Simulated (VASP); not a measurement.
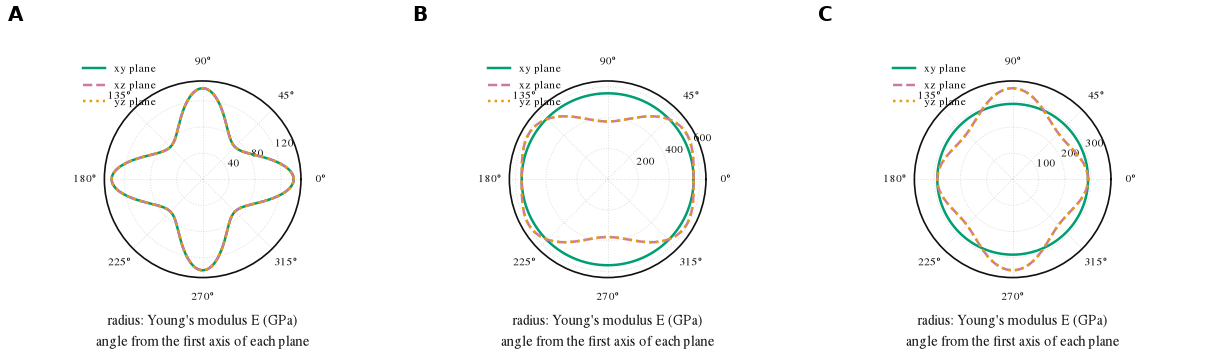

Each panel shows the Young's modulus as a function of direction in the xy, xz and yz planes for one of these solids: CdF₂, Fm-3m (No. 225), 13.1 Å³/atom; GaN, P6_3mc (No. 186), 11.3 Å³/atom; NbB₂, P6/mmm (No. 191), 9.1 Å³/atom.

Method: plane-wave DFT, no spin polarisation; elastic constants in Voigt order on the axes of the given cell (VASP 6.6.1). Level: PBEsol.

Which panel belongs to which solid?

A is CdF₂ (E along x, y, z: 139, 139, 139 GPa); B is NbB₂ (E along x, y, z: 559, 559, 375 GPa); C is GaN (E along x, y, z: 289, 289, 349 GPa).

Run times: 3 timed runs behind this (inputs of 3 to 4 atoms) needed 6.9 to 8.8 min of wall time each, on 2 to 4 MPI ranks of various AMD EPYC and Intel Xeon processors. The hosts were shared with other jobs.
